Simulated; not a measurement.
**Single-point calculation of Si$_{16}$O$_{32}$F (charge −1) (part 1 of 2)**

The run: single-point calculation of Si$_{16}$O$_{32}$F (defect cell, 49 atoms in the cell, total charge −1). Method and program: DFT PBE, scalar-relativistic, plane waves, PAW, spin-polarised.

The structure derives from an entry of the Crystallography Open Database.

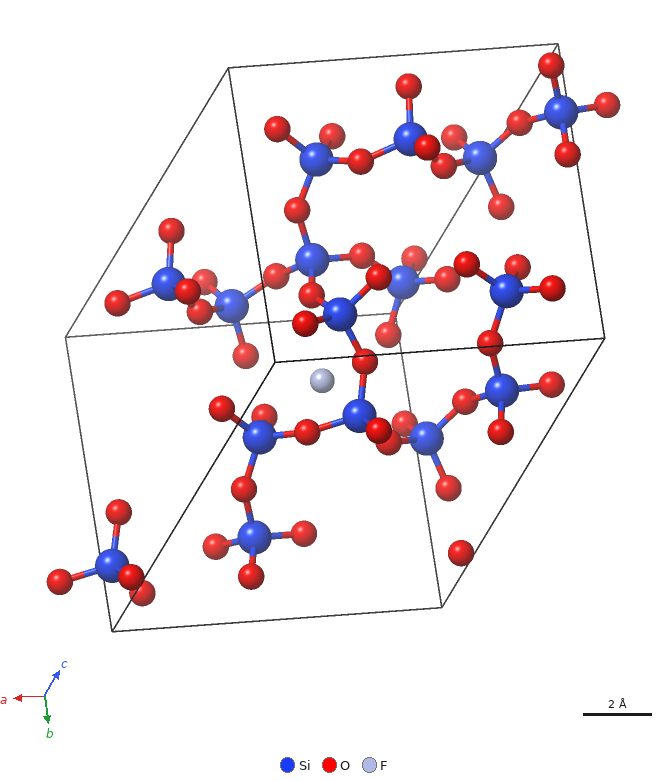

*The input geometry (ball-and-stick view of the cell of the calculation, seen at an oblique angle; bonded neighbours outside the cell are drawn too). An atom can appear more than once, as a periodic image.*

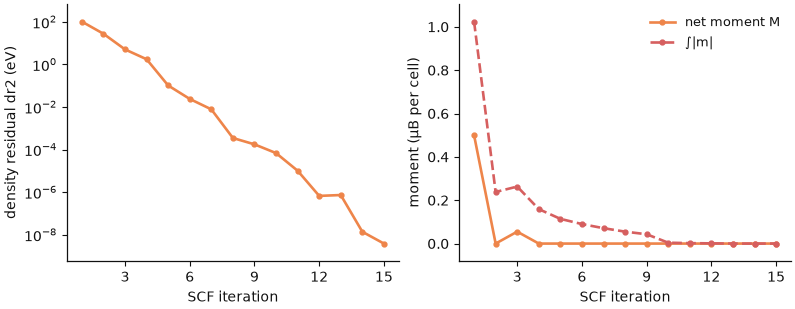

*Convergence of the self-consistent field: density residual dr2 and magnetic moment against the SCF iteration.*

The residual falls almost steadily, with no more than small rises. The net moment goes from 0.5 to 0.0 μB per cell, and ∫|m| falls to zero.

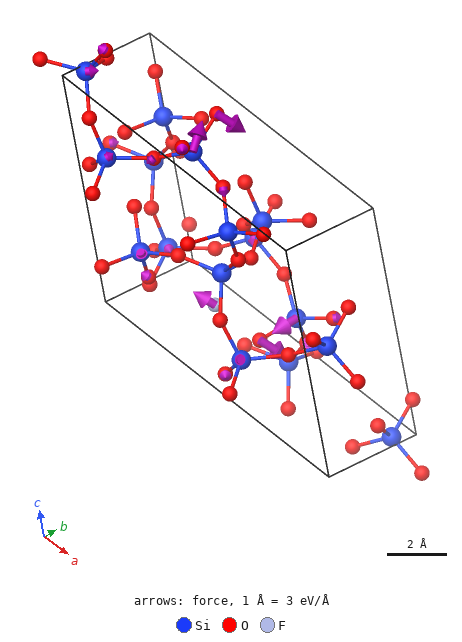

*Forces on the atoms as pink arrows (ball-and-stick view of the cell of the calculation, seen slightly off an axis; bonded neighbours outside the cell are drawn too); the smallest are left out.*

The largest act on O45 (3.81 eV/Å); Si13 (3.53 eV/Å); Si2 (3.38 eV/Å); F49 (2.77 eV/Å), among others. Atoms are counted from 1 in the order of the input and aren't labelled in the picture. The geometry is not a stationary point of this energy.

The input that produced these results follows, with the program's output.

## The input
```yaml
crystal:
  lattice:
    - [-4.982, 4.982, 6.963]
    - [4.982, -4.982, 6.963]
    - [4.982, 4.982, -6.963]
  atoms:
    - { symbol: Si, position: [0.1520378489, 0.1643595066, 0.3072267821] }
    - { symbol: Si, position: [0.6587656975, 0.65555701, 0.3148350435], spin: 0.2 }
    - { symbol: Si, position: [0.6443886585, 0.1404774671, 0.781270199] }
    - { symbol: Si, position: [0.1587055065, 0.659907282, 0.8173563104] }
    - { symbol: Si, position: [0.0168051825, 0.2218774224, -0.0104079893] }
    - { symbol: Si, position: [0.5367015535, 0.7303807904, 0.014100962] }
    - { symbol: Si, position: [0.5266670477, 0.2270477034, 0.4923592307] }
    - { symbol: Si, position: [0.0307199948, 0.7271321054, 0.509816215] }
    - { symbol: Si, position: [0.6051644593, 0.1027406417, 0.1925058093] }
    - { symbol: Si, position: [0.084536397, 0.5961855846, 0.1938733617] }
    - { symbol: Si, position: [0.0999381902, 0.1001538212, 0.694417341] }
    - { symbol: Si, position: [0.6032298156, 0.604486672, 0.7100095493] }
    - { symbol: Si, position: [0.4752610181, 0.2677284858, -0.0191382138] }
    - { symbol: Si, position: [0.9743827293, 0.7874161387, 0.0101872599] }
    - { symbol: Si, position: [0.9778719297, 0.2854620424, 0.5077980742] }
    - { symbol: Si, position: [0.4624097764, 0.7663634526, 0.49779228], spin: 0.2 }
    - { symbol: O, position: [0.1393851917, 0.2235831566, 0.1760952701] }
    - { symbol: O, position: [0.6565936908, 0.7218962531, 0.1942229337] }
    - { symbol: O, position: [0.6445195121, 0.1909991586, 0.6482965259] }
    - { symbol: O, position: [0.1539565738, 0.719248758, 0.6886645554] }
    - { symbol: O, position: [0.0468322408, 0.4057463861, 0.0371740101] }
    - { symbol: O, position: [0.6042125361, 0.9155717065, 0.0770641418] }
    - { symbol: O, position: [0.5983899559, 0.4196106834, 0.5785507346] }
    - { symbol: O, position: [0.0862060309, 0.9106699281, 0.5621284033] }
    - { symbol: O, position: [0.7903028017, 0.2358503242, 0.3331754526] }
    - { symbol: O, position: [0.2762462929, 0.7059592209, 0.317070988] }
    - { symbol: O, position: [0.2866219809, 0.2224278101, 0.8148107577] }
    - { symbol: O, position: [0.7873085387, 0.7326758777, 0.8320284293] }
    - { symbol: O, position: [0.1037052115, 0.2859560006, 0.4478950383] }
    - { symbol: O, position: [0.5895036522, 0.7561233621, 0.4372046308], spin: 0.2 }
    - { symbol: O, position: [0.5955107977, 0.2741463806, 0.9154273276] }
    - { symbol: O, position: [0.1027693475, 0.7777904678, 0.9512940546] }
    - { symbol: O, position: [0.4896663816, 0.136984061, 0.0349221428] }
    - { symbol: O, position: [0.9725646671, 0.6701166464, 0.080176461] }
    - { symbol: O, position: [0.9769848939, 0.1538940236, 0.5605250474] }
    - { symbol: O, position: [0.4732328109, 0.6602151863, 0.5834376971], spin: 0.2 }
    - { symbol: O, position: [0.5282429356, 0.1123007891, 0.3070149485] }
    - { symbol: O, position: [0.0349961883, 0.5991794099, 0.3293895887] }
    - { symbol: O, position: [0.0459388981, 0.1065280718, 0.8269564569] }
    - { symbol: O, position: [0.5513882704, 0.6035371074, 0.8422271118] }
    - { symbol: O, position: [0.340811761, 0.1759044529, 0.4357138061] }
    - { symbol: O, position: [0.8455842285, 0.6721679107, 0.4554842437] }
    - { symbol: O, position: [0.8279706588, 0.1417157434, 0.9120699584] }
    - { symbol: O, position: [0.3490858416, 0.677096278, 0.952532292] }
    - { symbol: O, position: [0.5431789267, 0.4591554607, 0.1654178522], spin: 0.23 }
    - { symbol: O, position: [0.027694792, 0.977897638, 0.1806052798] }
    - { symbol: O, position: [0.0357278592, 0.4718440534, 0.6889664048] }
    - { symbol: O, position: [0.510647513, 0.9599022264, 0.6585273206] }
    - { symbol: F, position: [0.3782949528, 0.3878954665, 0.2068346667], spin: 0.6 }
magnetization:
  spin_polarized: true
total_charge: -1
basis:
  ecutwfc: 420
  fft_grid_basis: typed
kpoints:
  mp_grid: { grid: [2, 2, 2] }
hamiltonian:
  xc: pbe
  pseudopotentials: { kind: paw }
scf:
  occupations: { method: gaussian, width: 0.05 }
output:
  forces: true
  stress: false
  eigenvalues: true
  bader: true
  write_density: true
  volumetric_format: npy
  populations: true
```

Launch command:
```bash
dft run input.yaml --threads 4 --pin off --max-ram 10240MiB --backend cpu --events-out ev --progress --plain --runs-dir out
```

## The program's output
```
Engine: dft, aarch64-unknown-linux-gnu
Pseudopotentials: kind: paw
Pseudopotential: Si, paw, valence charge 4, recommended cutoff 420 eV (normal), Si.paw
Pseudopotential: O, paw, valence charge 6, recommended cutoff 420 eV (normal), O.paw
Pseudopotential: F, paw, valence charge 7, recommended cutoff 420 eV (normal), F.paw
Functional definition: PBE
  parameter kappa = 0.804
  parameter beta = 0.06672455060314922
  exchange = pbe_x(kappa = kappa, mu = beta*pi^2/3)
  correlation = pbe_c(beta = beta)
Crystal: 49 atoms, lattice volume = 691.296 Å³
Basis set: ecut = 420 eV, 13539 PW (Γ), exchange–correlation on 144×144×144 points (8 copies of the dense FFT grid, shifted against one another)
Bands: 182, of which v1, the nominal top of the filled ones, is band 132 counted from 1 (131 counted from 0)
Symmetry: 1 space group operations
Space group: P1 (ITA 1), of the structure as read, at distance tolerance 8.8e-5 Å
Magnetic group: BNS 1.1 (UNI 1), of the structure as read, at distance tolerance 8.8e-5 Å
k-points: 8
Non-local potential: Si, projectors of the file, l = 0: 2, l = 1: 2, l = 2: 2
Non-local potential: O, projectors of the file, l = 0: 2, l = 1: 2, l = 2: 1
Non-local potential: F, projectors of the file, l = 0: 2, l = 1: 2, l = 2: 1
PAW form: soft (Blöchl's): semilocal exchange-correlation on the pseudo side does not see the compensation charge
PAW one-centre angular grid: Si, 110 points (default); XC on 64 Gauss nodes
PAW one-centre angular grid: O, 110 points (default); XC on 64 Gauss nodes
PAW one-centre angular grid: F, 110 points (default); XC on 64 Gauss nodes
Starting moments: Σ|m| = 1.63 μB on 6 of 49 sites
Initial wavefunctions: pseudopotential atomic-orbital guess
Functional: x = pbe(κ = 0.804, μ = 0.2195149727645171), c = pbe(β = 0.06672455060314922)
SCF iter   1: F=—  HF=-29212.127592 eV  |F-HF|=—  |Δ(HF+E_count)|=         —  Δρ=6.49e-2 (↑6.11e-2 ↓6.49e-2)  dr2=1.02e2  dr2_m=3.40e-1  M=0.500 μB ∫|m|=1.024 μB  β_m=0.30  ethr=3.10e-3  ⟨swp⟩=6.4  Hψ=12651  notcnv=0  defer=314
preconditioner: auto → Kerker (q_TF=auto, 2.324 Å⁻¹)  [metal: Δε(μ)=0.036 eV  Ē_g=13.924 eV  σ=0.050 eV  W_gap=0.36  n_scr=152 (ndim 8)  ℏωp=20.0 eV  f_vac=0.098  D(μ)=6.85/eV (n_scr^D=26)]
spin=Collinear: Kerker preconditioning applied to the charge; magnetization (m = ρ↑ − ρ↓) channel mixes plain (no charge-response kernel on spin).
SCF iter   2: F=—  HF=-29192.577086 eV  |F-HF|=—  |Δ(HF+E_count)|=    1.96e1  Δρ=3.49e-2 (↑3.12e-2 ↓3.49e-2)  dr2=2.74e1  dr2_m=4.58e-1  M=0.000 μB ∫|m|=0.238 μB  β_m=0.30  ethr=3.10e-3  ⟨swp⟩=2.9  Hψ=5537  notcnv=0  defer=690
preconditioner: auto → Resta (q_TF=auto, 2.324 Å⁻¹)  ε∞=2.8  [insulator: Δε(μ)=1.433 eV  Ē_g=17.033 eV  σ=0.050 eV  W_gap=1.00  n_scr=152 (ndim 8)  ℏωp=22.9 eV  f_vac=0.096  D(μ)=0.00/eV (n_scr^D=0)  ε∞_Penn≈2.8]
spin=Collinear: Resta preconditioning applied to the charge; magnetization (m = ρ↑ − ρ↓) channel mixes plain (no charge-response kernel on spin).
SCF iter   3: F=—  HF=-29186.579019 eV  |F-HF|=—  |Δ(HF+E_count)|=    6.00e0  Δρ=1.85e-2 (↑1.85e-2 ↓1.59e-2)  dr2=5.04e0  dr2_m=1.69e-1  M=0.055 μB ∫|m|=0.263 μB  β_m=0.30  ethr=3.10e-3  ⟨swp⟩=2.0  Hψ=5345  notcnv=0  defer=690
SCF iter   4: F=—  HF=-29186.227145 eV  |F-HF|=—  |Δ(HF+E_count)|=   3.52e-1  Δρ=1.24e-2 (↑1.24e-2 ↓1.20e-2)  dr2=1.74e0  dr2_m=1.47e-1  M=0.000 μB ∫|m|=0.159 μB  β_m=0.30  ethr=1.91e-3  ⟨swp⟩=2.0  Hψ=3512  notcnv=0  defer=690
SCF iter   5: F=—  HF=-29186.287607 eV  |F-HF|=—  |Δ(HF+E_count)|=   6.05e-2  Δρ=5.36e-3 (↑2.82e-3 ↓5.36e-3)  dr2=1.02e-1  dr2_m=8.63e-2  M=0.000 μB ∫|m|=0.114 μB  β_m=0.30  ethr=6.60e-4  ⟨swp⟩=3.0  Hψ=5057  notcnv=0  defer=690
SCF iter   6: F=—  HF=-29186.329822 eV  |F-HF|=—  |Δ(HF+E_count)|=   4.22e-2  Δρ=3.05e-3 (↑2.89e-3 ↓3.05e-3)  dr2=2.38e-2  dr2_m=4.75e-2  M=0.000 μB ∫|m|=0.090 μB  β_m=0.30  ethr=3.85e-5  ⟨swp⟩=2.0  Hψ=5078  notcnv=0  defer=690
SCF iter   7: F=—  HF=-29186.366806 eV  |F-HF|=—  |Δ(HF+E_count)|=   3.70e-2  Δρ=2.58e-3 (↑2.58e-3 ↓1.62e-3)  dr2=7.71e-3  dr2_m=2.66e-2  M=0.000 μB ∫|m|=0.071 μB  β_m=0.30  ethr=9.00e-6  ⟨swp⟩=2.0  Hψ=3940  notcnv=0  defer=690
SCF iter   8: F=—  HF=-29186.374146 eV  |F-HF|=—  |Δ(HF+E_count)|=   7.34e-3  Δρ=1.58e-3 (↑1.52e-3 ↓1.58e-3)  dr2=3.48e-4  dr2_m=1.52e-2  M=0.000 μB ∫|m|=0.055 μB  β_m=0.30  ethr=2.92e-6  ⟨swp⟩=2.1  Hψ=4506  notcnv=0  defer=690
Mixer restart at iter 8: flushing history
spin-set hold released at iteration 8 (site moments contracting): the magnetisation degrees of freedom join the quasi-Newton model from the next iteration; the mixer history was flushed
SCF iter   9: F=—  HF=-29186.376564 eV  |F-HF|=—  |Δ(HF+E_count)|=   2.42e-3  Δρ=1.18e-3 (↑1.17e-3 ↓1.18e-3)  dr2=1.75e-4  dr2_m=8.65e-3  M=0.000 μB ∫|m|=0.043 μB  β_m=0.65  ethr=1.32e-7  ⟨swp⟩=2.0  Hψ=4407  notcnv=0  defer=690
SCF iter  10: F=—  HF=-29186.379811 eV  |F-HF|=—  |Δ(HF+E_count)|=   3.25e-3  Δρ=1.04e-4 (↑4.70e-5 ↓1.04e-4)  dr2=6.80e-5  dr2_m=1.75e-5  M=0.000 μB ∫|m|=0.004 μB  β_m=0.61  ethr=6.61e-8  ⟨swp⟩=3.4  Hψ=5929  notcnv=0  defer=690
SCF iter  11: F=—  HF=-29186.379117 eV  |F-HF|=—  |Δ(HF+E_count)|=   6.94e-4  Δρ=4.66e-5 (↑4.66e-5 ↓2.51e-5)  dr2=1.01e-5  dr2_m=5.63e-6  M=0.000 μB ∫|m|=0.002 μB  β_m=0.66  ethr=2.57e-8  ⟨swp⟩=2.5  Hψ=3862  notcnv=0  defer=690
SCF iter  12: F=—  HF=-29186.379123 eV  |F-HF|=—  |Δ(HF+E_count)|=   6.45e-6  Δρ=1.52e-5 (↑1.36e-5 ↓1.52e-5)  dr2=6.64e-7  dr2_m=1.17e-6  M=0.000 μB ∫|m|=0.001 μB  β_m=0.83  ethr=3.84e-9  ⟨swp⟩=2.5  Hψ=3846  notcnv=0  defer=690
SCF iter  13: F=—  HF=-29186.379125 eV  |F-HF|=—  |Δ(HF+E_count)|=   2.19e-6  Δρ=7.68e-6 (↑7.68e-6 ↓5.86e-6)  dr2=7.28e-7  dr2_m=5.93e-8  M=0.000 μB ∫|m|=0.000 μB  β_m=0.67  ethr=2.51e-10  ⟨swp⟩=2.5  Hψ=4358  notcnv=0  defer=690
SCF iter  14: F=—  HF=-29186.379125 eV  |F-HF|=—  |Δ(HF+E_count)|=   7.27e-8  Δρ=7.28e-7 (↑7.28e-7 ↓7.25e-7)  dr2=1.37e-8  dr2_m=1.39e-9  M=0.000 μB ∫|m|=0.000 μB  β_m=0.83  ethr=3.79e-11  ⟨swp⟩=14.4  Hψ=18643  notcnv=0
SCF iter  15: F=-29186.379125 eV  HF=-29186.379125 eV  |F-HF|=5.31e-10  |Δ(HF+E_count)|=   1.86e-8  Δρ=4.19e-7 (↑4.17e-7 ↓4.19e-7)  dr2=3.82e-9  dr2_m=8.30e-11  M=0.000 μB ∫|m|=0.000 μB  ethr=5.17e-12  ⟨swp⟩=3.0  Hψ=6583  notcnv=0
SCF 1 converged in 15 iterations: F = -29186.379125 eV  dr2 = 3.82e-9
  greatest PAW one-centre occupation: 0.930 electrons in one spin orbital (limit 2), on the F atom at site 48 (counted from 0), in its partial waves of l = 0
WARN: the starting moments were not kept: the SCF closed with an absolute magnetisation of 9.2e-6 μB, where they sum to 1.63 μB in size (6 sites). That is at most 0.1 of that sum. Measured as dr2_m measures the in/out step, that magnetisation stands 1.6e-11 eV from none, at or under the dr2_threshold of 1.0e-7 eV: it is no larger than a step whose dr2_m would equal this threshold. The system may hold no moment; this SCF shows only that its start led to no more than that. To try another start: raise the starting moments (crystal.atoms[].spin, magnetization.per_species, magnetization.initial_magnetization, or on a non-collinear deck that types none of these the spinor_matrix: blocks that start its atoms; where the total moment is fixed, keep their sum and leave initial_magnetization as it is; typed ones take the place of any that the run laid by itself, positive ones on a crystal's lanthanoids without a Hubbard term where scf.initial_density.shell_occupations: [] is typed) or, if the notice of its spin-set hold's release reads "site moments contracting" or "site moments show no strong build", lengthen the hold (scf.mixing.spin_hold: { on: { confirm: 4 } }). Each may lead to a state that holds a moment. A second SCF, from the converged charge density, with the starting moments and any scf.initial_density.shell_occupations laid on it anew, would have followed, and was not run: the deck does not ask for one (magnetization.retry_lost_moments is false, the default). To let it run, set magnetization.retry_lost_moments: true and run the deck again, where that key's refused combinations let it; where memory then withholds it, that run's warning says so.
SCF converged after 15 iterations
Magnetization: 0.0000 μB (132.0000 up, 132.0000 down)
Absolute magnetization: 0.0000 μB (∫|ρ↑−ρ↓|, with the PAW one-centre terms)
Spin contamination: 0.0000 ħ² per cell (⟨S²⟩ above its minimum at these occupations)
Per-site moments (μB) at R_I (Å): [(-1.0918010447935923e-8, 0.6688222103737071), (-1.3327215475252242e-7, 0.6622034127707823), (1.4679421040953364e-8, 0.6697404236886089), (-1.0465480256085735e-8, 0.6704354121595673), (-1.438505340831277e-8, 0.668748581073485), (1.2534852557893074e-8, 0.6689224565011695), (-1.5001474326792963e-9, 0.6689011114665625), (8.865063261237162e-9, 0.6698208120857234), (-1.5153696343862974e-9, 0.6684346246644729), (1.72449609899259e-8, 0.6682497812708184), (1.5589702618148467e-10, 0.6685407668343394), (1.851874331182075e-8, 0.6691419354842136), (-3.1290460552457406e-8, 0.6649685767870609), (-5.231720451492271e-9, 0.6698170662067037), (-6.208773787852675e-9, 0.6701655724299258), (-8.229333406753273e-8, 0.6672524800917233), (5.7116254497954915e-8, 0.6701865817902389), (9.591907280981762e-8, 0.6664813817935245), (6.042308547401542e-9, 0.6700536434295488), (2.847867835424717e-9, 0.6698208120857234), (-3.386948650301368e-8, 0.6682497812708184), (8.309618847891055e-9, 0.6689224565011695), (-4.5455702551503587e-8, 0.6691419354842136), (1.5536378078759405e-8, 0.6702339582255402), (-1.4861921080333562e-8, 0.6709362165459828), (2.955392283765084e-8, 0.6672524800917233), (1.611061559303056e-8, 0.6666826496265514), (1.8587918520755404e-8, 0.6704107622404795), (1.410769109804336e-8, 0.669720542224649), (-2.2280313758042775e-7, 0.6622034127707823), (1.8443652784347362e-8, 0.670863273578836), (2.0574452141086182e-9, 0.6704354121595673), (2.4567247213434856e-8, 0.6649685767870609), (1.0049570769249244e-8, 0.6695714251092387), (3.0905083681447992e-9, 0.6705568929801894), (-2.246072767978261e-7, 0.6691109890465612), (-4.9246236406290615e-8, 0.6684346246644729), (-5.392955446659089e-9, 0.6702427379631135), (-3.087717924112982e-8, 0.6685407668343394), (1.4958477322556933e-8, 0.6694275107734654), (-2.9562557455182015e-8, 0.6688222103737071), (1.1135427394703569e-7, 0.6665689349333455), (-6.8966631651086266e-9, 0.6703955423659347), (-1.136934837659161e-8, 0.6706326145356203), (4.870997661231536e-7, 0.679541840001062), (1.605803546069269e-8, 0.6692380761399249), (-5.664621091351067e-11, 0.6705087059357067), (7.281748691898519e-8, 0.6697404236886089), (-1.5527276123678408e-6, 0.8509338088711575)]
Free energy (F): -29186.379125 eV
Harris-Foulkes:  -29186.379125 eV  (|F-HF|=5.31e-10)
Internal energy: -29186.379125 eV  (E = F + TS)
E sigma→0 (E₀):  -29186.379125 eV
Fermi energy:    6.265030 eV
--- Per-component energies (eV) ---
  E_band       = -1396.774603
  E_kinetic    = 6645.950938
  E_local      = -18254.045865  (includes V_loc(G=0)·N_el)
  E_nonlocal   = 1994.859257
  E_hartree    = 6704.155338
  E_xc         = -3352.841926
  E_vxc        = -3901.969437  (∫ρ·V_xc dr)
  E_paw        = -13498.983588  (= ΣΔE_a)
  E_vpaw       = -1289.967425  (= ΣTr[D̂ρ^β])
  E_aug_tail   = 0.085062  (compensation charges beyond the density's cutoff)
  E_ewald      = -9425.558342
  E_smearing   = -0.000000  (= −TS)
  E_closure    = 0.000000  (closes the sum)
  E_deformation_potential = -10.539926  (in the stress; not in F)
  Σ components = -29186.379125   (vs F -29186.379125, Δ=0.00e0)
```

The run behind this (49 atoms in its input) took 3.3 min of wall time on 4 threads of Arm Neoverse V2, with a peak memory of 3.5 GiB. The host was shared, and the program was a development build.
